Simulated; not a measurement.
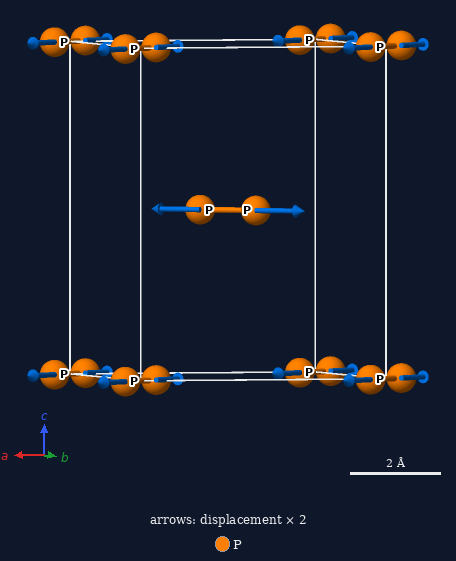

This is a relaxation of solid P (a generated structure, set up in P4_2/mnm) (coarse preliminary run). The starting structure is drawn; blue arrows show the displacements (the part carried along by the change of the cell is left out), magnified 2 times.

The picture is a ball-and-stick view of the cell of the calculation, seen from a free direction.

Case: N → P on all its sites, cell and atoms relaxed.

Level of theory: DFT PBE, scalar-relativistic, plane waves, PAW. Set-up: plane-wave cutoff 420 eV; k-point mesh 4 × 4 × 4; occupations gaussian; smearing width 0.1 eV; no spin polarisation; cell and atoms relaxed; force threshold 0.05 eV/Å; at most 60 steps.

**What happened in the run?**

The largest moves relative to the cell, 0.62 Å, are those of P atoms. Cell: a = b 5.698 → 3.451 Å (−39.4 %), c 7.427 → 6.442 Å (−13.3 %). Volume −68.2 %. Among the contacts that change: P–P 6.636 → 2.773 Å, P–P 4.799 → 2.463 Å, P–P 1.422 → 2.108 Å. New near contacts form: P–P (4.80 → 2.46 Å). The space group stays P4_2/mnm (No. 136). After 16 accepted moves (19 points after the start) the energy has fallen by 19.344 eV per cell of the calculation. The largest force component goes from 38 to 0.0062 eV/Å. The pressure goes from 33.93 to −0.11 GPa. The line search rejected the trial steps at points 15, 16 of the run, counted from 0. The SCF was repeated once at an unchanged geometry on a basis and grid sized afresh for the cell, which shifted the energy by 1.7 meV per cell of the calculation at most. Cost: 84 s on 1 thread of Intel(R) Xeon(R) Platinum 8259CL CPU @ 2.50GHz (Skylake/Cascade Lake), on a shared host, peak memory 0.49 GiB.
